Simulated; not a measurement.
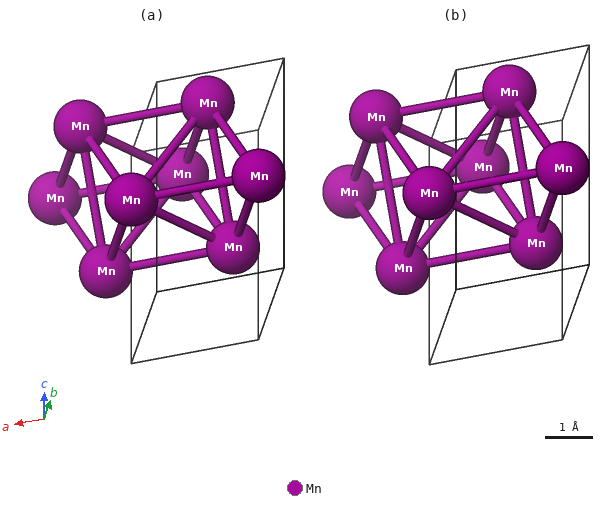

Left: a symmetric starting cell of Mn (made from another compound by putting Mn in place of Zn). Right: the same structure after one change, at the same scale. The picture is a ball-and-stick view of the cell of the calculation, repeated 2 × 2 × 1 with one cell outlined, seen from a free direction.

Level of theory: DFT PBE, scalar-relativistic, plane waves, PAW. (plane-wave cutoff 420 eV; k-point mesh 18 × 18 × 8; occupations gaussian; smearing width 0.1 eV; collinear spin)

> Which change leads from the left to the right?

All lengths are scaled by +4.7 % (volume +14.7 %), the atoms keeping their fractional coordinates. No relaxation follows. The starting cell wasn't computed here and needn't be at equilibrium, so the pressure needn't be due to the change alone.

> How do the computed properties respond?

Near-neighbour distances before and after: Mn–Mn 3.156 → 3.304 Å, Mn–Mn 2.888 → 3.023 Å. The space group stays P6_3/mmc (No. 194). The pressure is −13.9 GPa (not all of it need come from the change, since the unchanged cell can be under pressure at this level too). The principal stresses (compression positive) are −18.0 GPa along c and −11.8 GPa across it. All forces vanish by symmetry.

Cost: the PBE single point behind this (2 atoms in its input) took 52 s on one thread (processor not recorded). The command was `dft run input.yaml --threads 1 --pin off --max-ram 1331MiB --backend cpu --events-out ev --progress --plain --runs-dir out`. The program was a development build.
